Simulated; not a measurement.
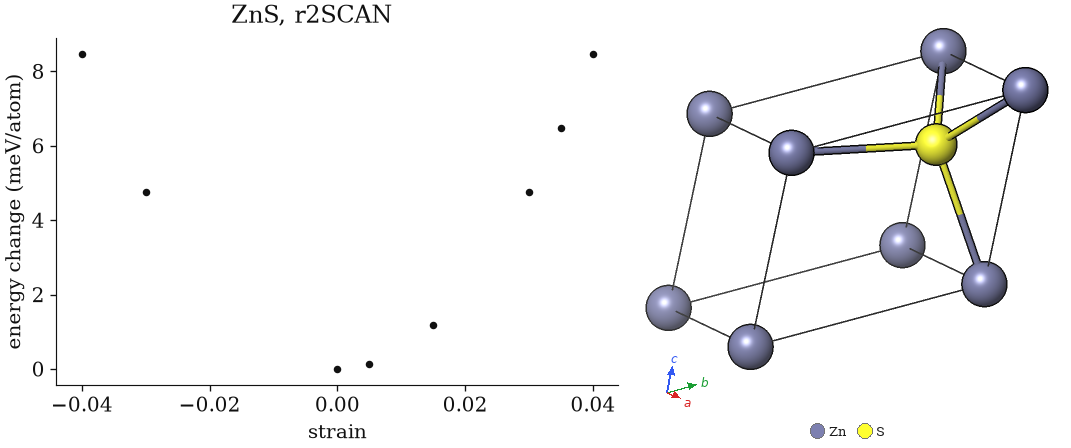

The figure shows the energy change against strain for ZnS, space group F-43m (No. 216). The cell is drawn beside the plot.

Starting cell:
```yaml
crystal:
  lattice:
    - [0.00000, 2.70465, 2.70465]
    - [2.70465, 0.00000, 2.70465]
    - [2.70465, 2.70465, 0.00000]
  atoms:
    - { symbol: Zn, position: [0.00000, 0.00000, 0.00000] }
    - { symbol: S, position: [0.75000, 0.75000, 0.75000] }
```

How it was computed, with an electronic-structure code: homogeneous strain of a crystal along one Voigt pattern with engineering shear, fractional coordinates fixed, by plane-wave density functional theory with PAW datasets, free energies less that of the undisturbed cell; scalar-relativistic. Level: r2SCAN, no spin polarisation.

```json
{"setting": "wave cutoff", "value": "500 eV"}
{"setting": "k mesh", "value": "8×8×8"}
{"setting": "occupations", "value": "Gaussian"}
{"setting": "smearing width", "value": "0.05 eV"}
{"setting": "k shift", "value": "(0, 0, 0) (mesh steps)"}
{"setting": "start", "value": "as given"}
{"setting": "strain pattern", "value": "(1, -1, 0, 0, 0, 0) (xx yy zz yz xz xy with engineering shear)"}
```

The points at strain −0.03, −0.01, 0.02 and 0.04 follow from computed ones by symmetry.

The points at strain −0.020, −0.010, 0.010, 0.020 and 0.025 are left out of the plot. What values does the calculation give there?

| strain | energy change (meV/atom) |
| --- | --- |
| −0.020 | 2.11 |
| −0.010 | 0.53 |
| 0.010 | 0.53 |
| 0.020 | 2.11 |
| 0.025 | 3.31 |

Limits of the calculation: reference crystal is not relaxed.

Time and hardware: 9 of the runs behind this (r2SCAN single point; inputs of 2 atoms) took 5.2 to 24 s of wall time each (median 18 s), on one thread of Arm Neoverse N1 or Arm Neoverse V1. Launch command: `dft run input.yaml --threads 1 --pin off --max-ram 2560MiB --backend cpu --events-out ev --progress --plain --runs-dir out`. The hosts were shared, and the program was a development build.
